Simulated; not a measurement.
Convergence test: the density cutoff is varied and all else is held.
Hf3N4 (R-3m, 7 atoms in the cell); the program, DFT PBE, scalar-relativistic, plane waves, PAW; cutoff 420 eV, 12×12×12 k-mesh, Gaussian smearing of 0.02 eV.
ΔE is the free energy less its value at the largest setting, 3780 eV.
Dashed lines or grey bands mark the tolerance: 1 meV/atom and 0.02 eV.
Values: 840 eV, 1260 eV, 1680 eV and 3780 eV.

### How do the results converge (to 1 meV/atom and 0.02 eV)?

The free energy is within 1 meV/atom of the largest setting's value at every setting shown, 840 eV included. The largest deviation is 0.7 meV/atom. The gap on the mesh is within 0.02 eV of the largest setting's value at every setting shown, 840 eV included. The largest deviation is 9e-05 eV.

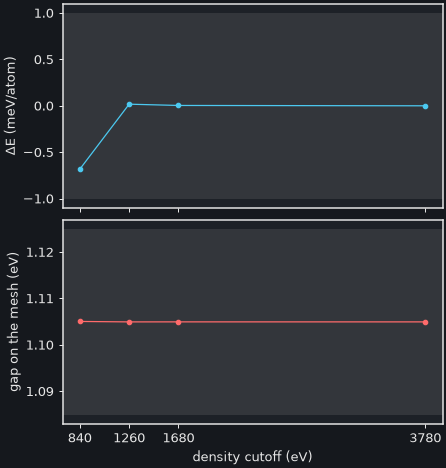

Time and hardware: 4 timed runs behind this (PBE single point; inputs of 7 atoms) took 52 s to 2 min of wall time each, on 2 threads of Intel Xeon at 2.5 GHz (Skylake/Cascade Lake). The hosts were shared with other jobs. The program was a development build.
